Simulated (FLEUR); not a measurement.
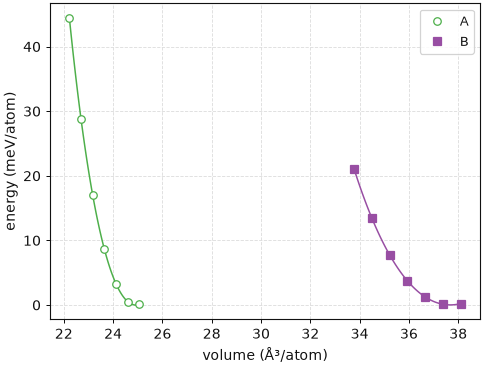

The figure compares two calculations of the energy against volume, each curve from its own zero. The first is for AgBr, space group Fm-3m (No. 225).

The cell holds 2 atoms.

Computed with FLEUR MaX-R8.1 (later development tree): all-electron LAPW DFT, no spin polarisation; energies at scaled volumes of the given cell, shape and fractions fixed, counted from the fit's minimum, third-order Birch-Murnaghan fit. Level: PBE.

```csv
setting,value
k mesh,8×8×8
occupations,Fermi–Dirac
smearing width,0.05 eV
potentials,all electron
program settings,"basis FLAPW, kmax 3.8 1/bohr"
```

In the second, Ag is replaced by K on all its sites, which gives KBr in the same structure. The second calculation uses k mesh 7×7×7.

**Which of A and B is the second calculation, and what did the change do?**

B. The equilibrium volume rises from 24.93 to 37.68 Å³/atom (+51 %) and the bulk modulus falls from 37.2 to 13.6 GPa (−63 %).

V0 and the bulk modulus come from third-order Birch–Murnaghan fits.
